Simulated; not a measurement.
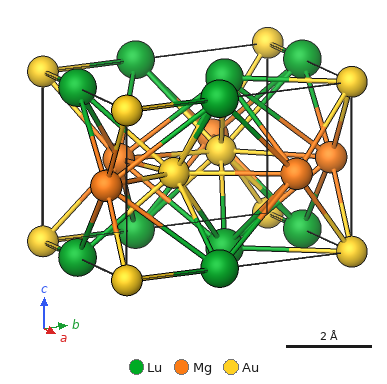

This ball-and-stick model is shown slightly off an axis. The edges of the conventional unit cell are marked.

Cell dimensions are a = 7.60 Å, b = 7.60 Å, c = 4.07 Å, α = 90.00°, β = 90.00°, γ = 120.00°.

The composition is LuMgAu.

Which space group does it belong to?

Answer. P-62m (No. 189), with Lu on 3f, Mg on 3g, Au on 1a and Au on 2d.

What extended units do the bonds make?

Answer. The bonds build a three-dimensional framework.

Provenance: a structure based on an entry of the Crystallography Open Database, with elements exchanged, so it need not be a known form of the compound. Earlier steps of the study, as a rule a relaxation of our own, may have changed the cell and positions, so they can lie some per cent off the listed ones. It was the input of a calculation with the program.

Run time: the PBE single point behind this (9 atoms in its input) took 2.5 s of wall time on 8 threads of Arm Neoverse V2, with a peak memory of 0.99 GiB. The host was shared, and the program was a development build.
